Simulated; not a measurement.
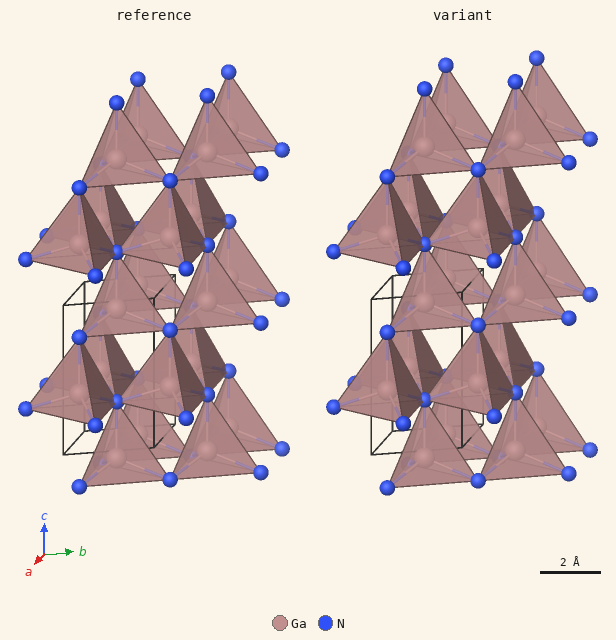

Left: crystalline GaN (built on the measured structure type) at its r2SCAN-relaxed geometry. Right: the same structure after one change, at the same scale. The picture is a polyhedral view of the cell of the calculation, repeated 2 × 2 × 2 with one cell outlined, seen slightly off an axis.

The calculation used an electronic-structure code, DFT, r2SCAN, plane waves, PAW. (plane-wave cutoff 500 eV; k-point mesh 12 × 12 × 6; occupations fixed; no spin polarisation)

What was changed?

Answer. The cell is strained by +4.0 % along c and none across it (volume +4.0 %). The atoms were relaxed with r2SCAN under that strain, and this is a single point on that geometry.

How do the computed properties respond?

Answer. Near-neighbour distances before and after: Ga–N 1.947 → 1.963 to 2.007 Å. The space group stays P6_3mc (No. 186). It costs 22.0 meV per atom. Pressure: 0.0 GPa before, −7.0 GPa after. The principal stresses (compression positive) are −15.0 GPa along c and −3.1 GPa across it. The forces stay under 0.01 eV/Å.

Of two timed runs behind this (r2SCAN single point; inputs of 4 atoms), the shorter took 6 s of wall time and the longer 6.1 s, on 4 threads of Arm Neoverse V1. The hosts were shared, and the program was a development build.
